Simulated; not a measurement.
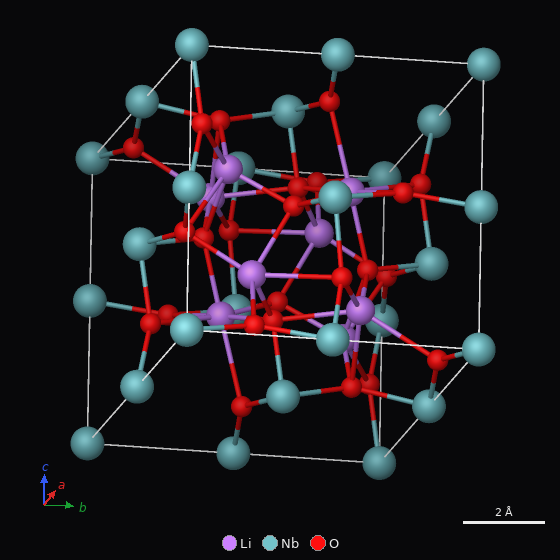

Drawn in the ball-and-stick manner and seen from a general direction. The parallelepiped is the supercell. The host is LiNbO₃, in a cell of 40 sites, and the cell is neutral.

What defect is present?

A niobium vacancy. Around the empty site lie six O and two Li at about 2.1 to 2.3 Å.

Level of theory and settings: DFT PBE, scalar-relativistic, plane waves, PAW, a plane-wave cutoff of 420 eV, a 2×2×2 grid in reciprocal space, Gaussian smearing of 0.01 eV, collinear spins.

Does the defective cell carry a moment?

Yes, a net moment of 5.0 μB per cell in this solution.

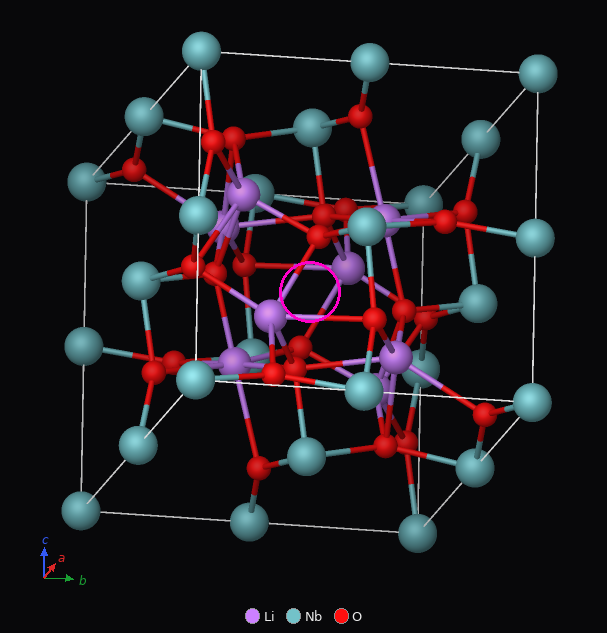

The same cell with a ring at the defect's site.

The atoms were relaxed in the host's cell with DFT PBE, scalar-relativistic, plane waves, PAW.

The PBE relaxation behind this (39 atoms in its input) took 61 s (wall time) on 4 threads of Intel Xeon 6975P-C (Granite Rapids), with a peak memory of 1.7 GiB. The machine was shared, so the time is rough. The program was a development build.
